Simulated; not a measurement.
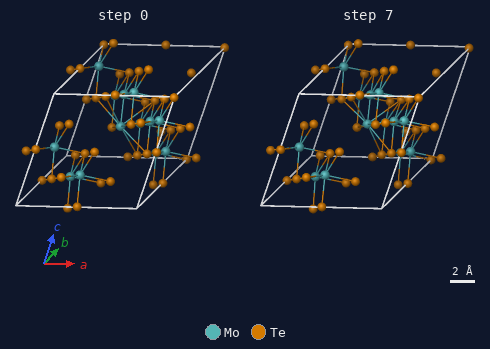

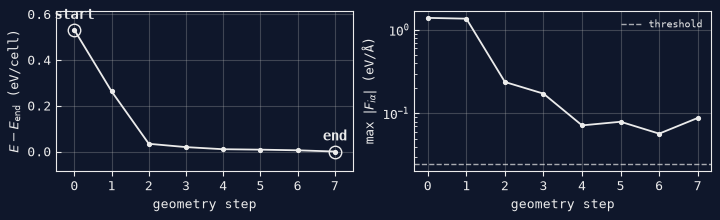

First and last geometry of a relaxation of a defect cell of composition Te23Mo13, with the history of the run. Style: ball-and-stick. Shown: the cell of the calculation, reduced to other axes (origin shifted), from a free direction. Lengths and directions refer to the drawn axes.

Case: Mo on a Te site (h), charge +0, atoms relaxed at the host's cell.

The calculation used an electronic-structure code, DFT PBE+D3(BJ), scalar-relativistic, plane waves, PAW. Set-up: plane-wave cutoff 420 eV; k-point mesh 2 × 2 × 2; occupations gaussian; smearing width 0.01 eV; mesh shifted by (0.5, 0.5, 0.5); collinear spin; atoms relaxed in a fixed cell; force threshold 0.025 eV/Å; at most 45 steps.

What do the curves and the structures tell?

The run was cut off at its time limit before it had confirmed the relaxation, so the last structure need not be the relaxed one. The largest move is that of a Mo atom, 0.27 Å along [1 3 2]. By element the largest moves are Mo 0.27 Å, Te 0.15 Å. The cell stays as it was. Some distances before and after: Mo–Mo 2.778 → 2.531 Å, Mo–Mo 2.828 → 2.586 Å, Mo–Mo 2.723 → 2.486 Å, Mo–Te 3.470 → 3.294 Å. Bond angles that change, for instance: Mo–Te–Mo 81.7° → 75.2°, Mo–Mo–Te 77.8° → 83.1°, Mo–Te–Mo 79.2° → 74.1°. The energy falls by 0.531 eV per cell of the calculation in 7 geometry steps. Largest force component: 1.4 eV/Å at the start, 0.088 eV/Å at the end. Cost: 35 min on 4 threads of Intel(R) Xeon(R) Platinum 8375C CPU @ 2.90GHz (Ice Lake), with other jobs on the host, peak memory 6.3 GiB.
